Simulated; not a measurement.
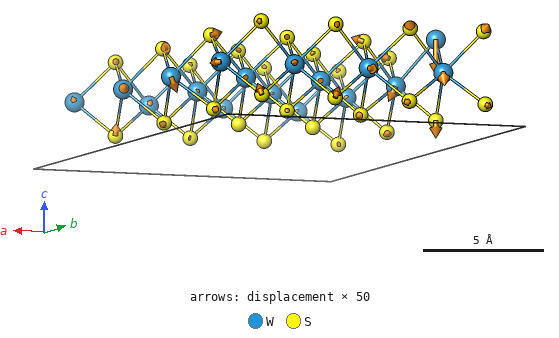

This is a relaxation of a defect cell of composition W$_{17}$S$_{31}$ (cell charge +1). The starting structure is drawn; orange arrows show the displacements, magnified 50 times.

The picture is a ball-and-stick view of the cell of the calculation, outlined in the plane, without the vacuum, seen from a free direction.

Case: W on a S site (i), charge +1, atoms relaxed at the host's cell.

Theory: DFT PBE+D3(BJ), scalar-relativistic, plane waves, PAW. Settings: plane-wave cutoff 420 eV; k-point mesh 2 × 2 × 2; occupations gaussian; smearing width 0.01 eV; collinear spin; atoms relaxed in a fixed cell; force threshold 0.025 eV/Å; at most 45 steps.

Atoms of which element are displaced furthest, and by how much?

Tungsten: up to 0.031 Å, against 0.016 Å for sulfur.

What happened in the run?

Over 1 accepted move (2 points after the start) the energy falls by 19.2 meV per cell of the calculation. Largest force component: 0.25 eV/Å at the start, 0.013 eV/Å at the end. The line search rejected the trial step at point 1 of the run, counted from 0. The largest move relative to the structure's centre is that of a W atom, 0.031 Å along the normal (−c). Largest moves by element: W 0.031 Å, S 0.016 Å. The cell doesn't change. Some distances before and after: S–W 2.424 → 2.439 Å, W–W 3.088 → 3.100 Å, W–W 3.141 → 3.150 Å, W–W 3.180 → 3.171 Å.

Limits of the set-up: the cell is charged, on a uniform background, and energies carry no finite-size correction.

Cost: the PBE+D3(BJ) relaxation behind this (48 atoms in its input) took 8.5 min on 4 threads of Arm Neoverse V2, with a peak memory of 8.1 GiB. The command was `dft run input.yaml --threads 4 --pin off --max-ram 10240MiB --backend cpu --events-out ev --progress --plain --runs-dir out`. The machine was shared, so the time is rough. The program was a development build.
